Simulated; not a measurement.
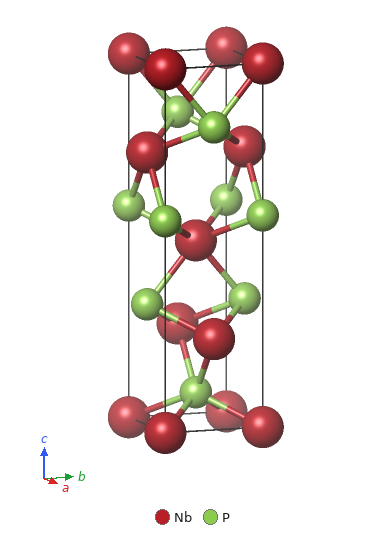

The crystal in a ball-and-stick representation, seen slightly off an axis. The conventional unit cell is outlined; an atom on or near a face, edge or corner is repeated at each equivalent position.

Treated as bonds: Nb–P up to 3.07 Å (cut-off distances).

Question: Find the formula by counting the atoms in the cell.

Answer: NbP. The cell holds 4 Nb, 4 P, counting shared atoms by their share.

Question: What are the crystal system and the lattice centring?

Answer: Body-centred tetragonal.

Question: State the space group and its number.

Answer: I4_1md (No. 109), with Nb on 4a and P on 4a.

Question: To which atoms is each P bonded?

Answer: Six Nb in a trigonal prismatic arrangement.

Question: How is Nb coordinated?

Answer: Each Nb has six P in a trigonal prismatic arrangement. Some metal-metal contacts may not be counted.

Question: How far does the bonding extend?

Answer: The bonds build a three-dimensional framework.

The model was built from a structure listed in the Materials Project. The cell was then strained or its atoms displaced on purpose. It went into a calculation with the program.

At this level of theory the run's own cell isn't at rest (compressed, at 21 GPa), so its distances can differ from those at equilibrium, the more so the softer the solid.

The PBEsol single point behind this (4 atoms in its input) took 24 s (wall time) on 2 threads of Intel Xeon 6975P-C (Granite Rapids), with a peak memory of 0.99 GiB. Launch command: `dft run input.yaml --threads 2 --pin off --max-ram 5120MiB --backend cpu --events-out ev --progress --plain --runs-dir out`. The host was shared with other jobs. The program was a development build.
